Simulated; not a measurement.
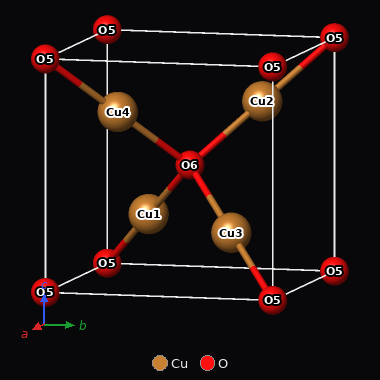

Three computed energy maps of cells of Cu₂O. The picture above is the structure of the first map.

Map 1

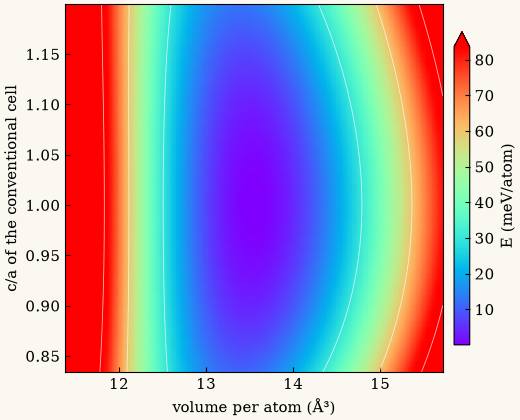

Cu₂O (Pn-3m, No. 224; 6 atoms in the cell). The energy is mapped over volume and the cell's shape. First axis: volume per atom. Second axis: c/a of the conventional cell. Nothing is relaxed (symmetry fixes all fractional coordinates). Grid: 7 × 7 points. Points are written as (first, second). Energies are in meV/atom, from the lowest grid point. Level of theory: DFT PBE+U, scalar-relativistic, plane waves, PAW. Settings: cutoff 520 eV, k-mesh 8×8×8, gaussian smearing 0.05 eV, U_eff Cu 4 eV, no spin polarisation.

The picture shows a smooth colour map with a few white contour lines, one colour for all values above the top of the scale. Between grid points the surface is interpolated.

Map 2

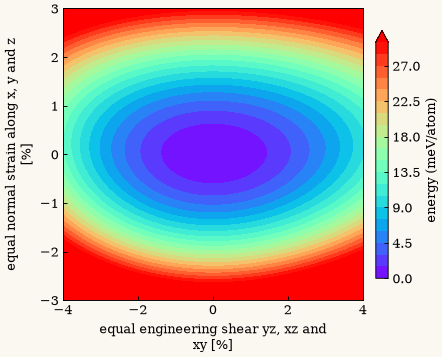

Cu₂O (Pn-3m, No. 224; 6 atoms in the cell). The energy is mapped over two homogeneous strains (x, y and z along the cube axes). The first coordinate is: equal engineering shear yz, xz and xy; the second: equal normal strain along x, y and z. Nothing is relaxed (fractional coordinates fixed). Grid: 7 × 7 points. Points are written as (first, second). Energies are in meV/atom, from the lowest grid point. These are results of DFT PBE+U, scalar-relativistic, plane waves, PAW, not measurements. Settings: cutoff 520 eV, k-mesh 6×6×6, gaussian smearing 0.05 eV, U_eff Cu 4 eV, no spin polarisation.

The picture shows filled contours, one colour for all values above the top of the scale. Between grid points the surface is interpolated.

Map 3

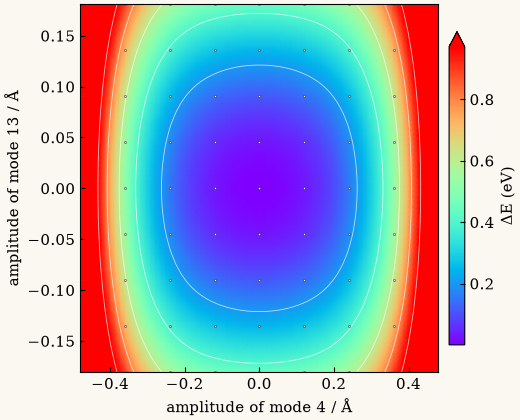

Cu₂O (Pn-3m, No. 224; 6 atoms in the cell). 
- The energy is mapped over two normal modes frozen in (zone-centre modes of the 6-atom cell of this scan).
- First axis: amplitude of mode 4 (65 cm⁻¹), largest displacement. Second axis: amplitude of mode 13 (482 cm⁻¹), largest displacement.
- Nothing is relaxed (the cell and all other modes fixed).
- Grid: 9 × 9 points; 41 points were computed and 40 follow by symmetry.
- Points are written as (first, second).
- Energies are in eV per cell, from the lowest grid point.
- The band gap closes in part of the range.
- The calculation used DFT PBE+U, scalar-relativistic, plane waves, PAW. Settings: cutoff 520 eV, k-mesh 6×6×6, gaussian smearing 0.05 eV, U_eff Cu 4 eV, no spin polarisation.

Drawn: a smooth colour map with a few white contour lines, dots at the grid points, one colour for all values above the top of the scale. Between grid points the surface is interpolated.

> Summarise the maps one by one.

Map 1: The lowest grid point is at (13.55 Å³, 1.000). No other kind of well shows on this grid. The highest grid point, (11.38 Å³, 1.000), lies 154 meV/atom above the lowest.
Map 2: The lowest grid point is at (0.00 %, 0 %). It is the only kind of minimum in the scanned range. The highest grid point, (−4.00 %, −3 %), lies 59.4 meV/atom above the lowest. Round the minimum the two coordinates are nearly uncoupled. The gap on the k-mesh is 0.7 eV at the lowest point and runs from 0.5 to 0.9 eV over the map.
Map 3: The lowest grid point is at (0.00 Å, 0.000 Å). No other kind of well shows on this grid. The highest grid point, (−0.48 Å, −0.181 Å), lies 1.89 eV above the lowest.

> Maps 1, 2, 3 start from a relaxed reference structure. Do they show a way to lower its energy?

No. In each of them the reference is the lowest point, within the accuracy of the grid, so it is stable against the distortions scanned (other distortions weren't tried).

PAW datasets: the set soft_1.

Timing: 3 timed runs behind this (inputs of 6 atoms) needed 13 to 26 min of wall time each, on 2 to 4 threads of Arm Neoverse N1. Launch command of the longest: `dft run input.yaml --threads 2 --pin off --max-ram 4096MiB --backend cpu --events-out ev --progress --plain --runs-dir out`. The hosts were shared with other jobs. The program was a development build.
